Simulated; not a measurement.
```
Ta N
1.0
     2.90021    0.00000    0.00000
    -1.45010    2.51165    0.00000
     0.00000    0.00000    2.85111
Ta N
1 1
Direct
  0.00000 0.00000 0.50000
  0.66667 0.33333 0.00000
```

Space group P-6m2; a structure from a database of computed crystals, not necessarily the ambient phase; computed pressure about 19 GPa in this cell.

Level of theory: DFT, PBE, PAW with the program's default frozen-core files, scalar-relativistic.

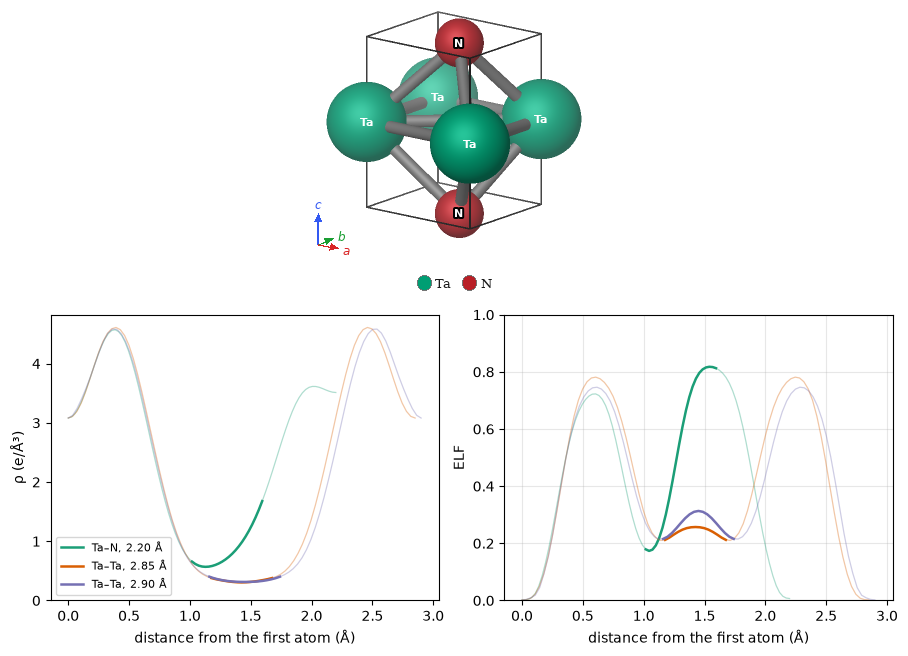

TaN. Valence pseudo-density and ELF along straight lines between neighbouring atoms. Thin, pale parts lie inside the atomic spheres. The structure is drawn too.

The density is the valence pseudo-density of a PAW calculation; it isn't the true density close to the nuclei.

> Compare the contacts.

Ta–N (2.20 Å): ρ at the midpoint is about 0.57 e/Å³; the ELF peaks at about 0.80 in the valence shell of N, 0.7 Å from its nucleus, and is about 0.20 at the midpoint (no shared electron pair shows on this line).
Ta–Ta (2.85 Å): the density is about 0.31 e/Å³ at the midpoint; the ELF is about 0.25 at the midpoint (no shared electron pair shows on this line).
Ta–Ta (2.90 Å): the density is about 0.31 e/Å³ at the midpoint; the ELF is about 0.30 at the midpoint.

The run behind this (2 atoms in its input) took 6.5 s on one thread of Arm Neoverse V1, with a peak memory of 0.38 GiB. Command: `dft run input.yaml --threads 1 --pin off --max-ram 2048MiB --backend cpu --events-out ev --progress --plain --runs-dir out`. The host was shared, and the program was a development build.
